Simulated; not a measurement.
System: BiTeBr, space group P3m1, 3 atoms in the cell.

Space group P3m1 (No. 156). a = 4.310 Å, b = 4.310 Å, c = 6.808 Å, α = 90.00°, β = 90.00°, γ = 120.00°
```tsv
atom	site	symmetry	x	y	z
Bi	1a	3m.	0.0000	0.0000	0.0061
Te	1b	3m.	0.3333	0.6667	0.2609
Br	1c	3m.	0.6667	0.3333	0.7329
```

Computed with an electronic-structure code: r2SCAN, built-in PAW, no spin polarisation, no spin-orbit coupling, 7×7×4 k mesh, 500 eV cutoff, Fermi-Dirac smearing of 0.05 eV.

What will the band structure and density of states look like? The path is Γ–M–K–Γ–A–L–H–A|L–M|K–H.

The material is gapped. The gap along this path is 1.54 eV, from the valence-band top between A and L to the conduction-band bottom at A; the smallest direct gap, at A, is only slightly larger at 1.57 eV. At A the top valence band lies only 0.03 eV lower. The top valence band spans 1.3 eV and the lowest conduction band 2.0 eV. The direct gaps are 4.03 eV at L, 1.57 eV at A and 2.94 eV at M.

Spin-orbit coupling is left out, which matters for Bi, Te and Br. The PAW data sets were made with another functional. The cell is a database's computed one.

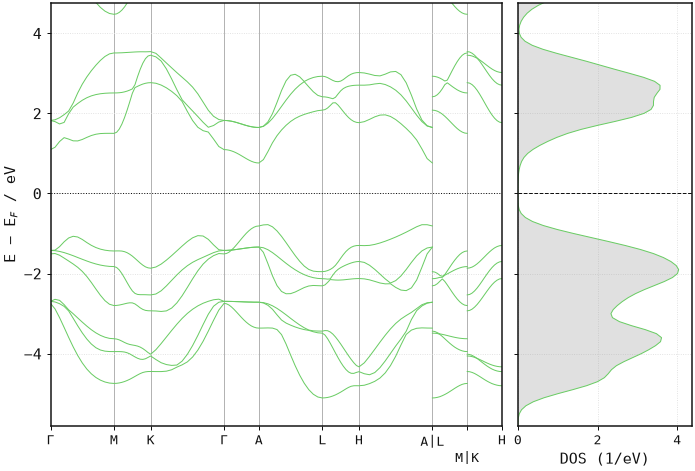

Band structure and density of states. Energies are counted from the Fermi level. The DOS curve is built from the levels of the k mesh with Gaussians 0.55 eV wide, which also blur the band edges; ripples of that width can come from the mesh.

Cost: the r2SCAN band structure behind this (3 atoms in its input) took 46 s of wall time on 2 threads of Arm Neoverse V1, with a peak memory of 0.63 GiB. Command: `dft run input.yaml --threads 2 --pin off --max-ram 5632MiB --backend cpu --events-out ev --progress --plain --runs-dir out`. The host was shared with other jobs. The program was a development build.
